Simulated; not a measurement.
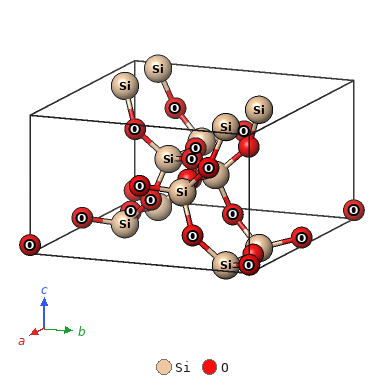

System: SiO₂, space group Ima2 (No. 46). The picture shows the conventional cell.

Structure:
```cif
data_structure
_symmetry_space_group_name_H-M 'P 1'
_symmetry_Int_Tables_number 1
_cell_length_a 6.9728
_cell_length_b 6.9728
_cell_length_c 6.9728
_cell_angle_alpha 90.901
_cell_angle_beta 104.521
_cell_angle_gamma 137.185
_cell_volume 212.53
loop_
_atom_site_label
_atom_site_type_symbol
_atom_site_fract_x
_atom_site_fract_y
_atom_site_fract_z
_atom_site_occupancy
Si1 Si 0.84904 0.40819 0.25795 1
Si2 Si 0.15024 0.59109 0.74205 1
Si3 Si 0.84904 0.09109 0.94085 1
Si4 Si 0.15024 0.90819 0.05915 1
O1 O 0.50361 0.23245 0.15636 1
O2 O 0.07609 0.34725 0.84364 1
O3 O 0.50361 0.84725 0.77116 1
O4 O 0.07609 0.73245 0.22884 1
O5 O 0.87509 0.22705 0.14805 1
O6 O 0.07900 0.72705 0.85195 1
O7 O 0.93855 0.43855 0.50000 1
O8 O 0.93855 0.93855 0.00000 1
```

Computed with an electronic-structure code: optical phonons of an insulator on the approach to the zone centre along x, y and z with the field of polar modes, imaginary frequencies are negative; plane waves with PAW datasets. Level: LDA, no spin polarisation.

wave cutoff 420 eV; k mesh 6×6×6; occupations fixed; pressure 0 GPa.

Predict the polar optical modes, transverse and longitudinal, for each direction of approach to the zone centre.

Along x the polar lines lie at 401.2, 423.4, 438.4, 451.9, 476.2, 633.7, 684.9, 785.4, 786.1, 1078.7, 1105.3, 1193.1, 1224.6, 1236.5 cm⁻¹; along y the polar lines lie at 392.3, 423.4, 476.2, 483.4, 616.0, 691.6, 786.1, 791.2, 1078.7, 1095.9, 1178.8, 1253.1 cm⁻¹; along z the polar lines lie at 392.3, 401.2, 451.9, 457.6, 505.4, 616.0, 684.9, 785.4, 1095.9, 1105.3, 1193.1, 1216.6 cm⁻¹ (lines above 2 % of the strongest).

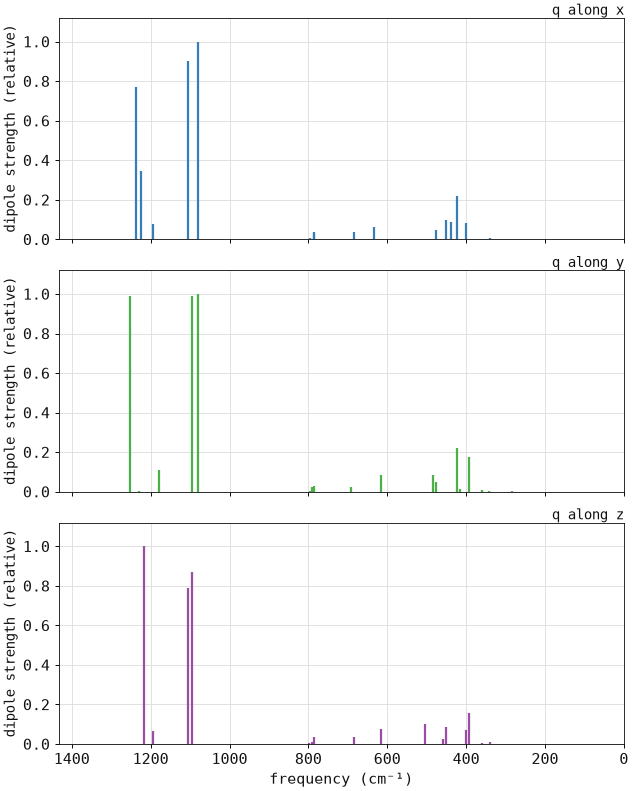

Each panel is scaled to its strongest line.

The LDA phonon run behind this took 5.7 min of wall time on 4 threads of Intel Xeon 6975P-C (Granite Rapids), with a peak memory of 4 GiB. The command was `dft run input.yaml --threads 4 --pin off --max-ram 12288MiB --backend cpu --events-out ev --progress --plain --runs-dir out`. The host was shared with other jobs. The program was a development build.
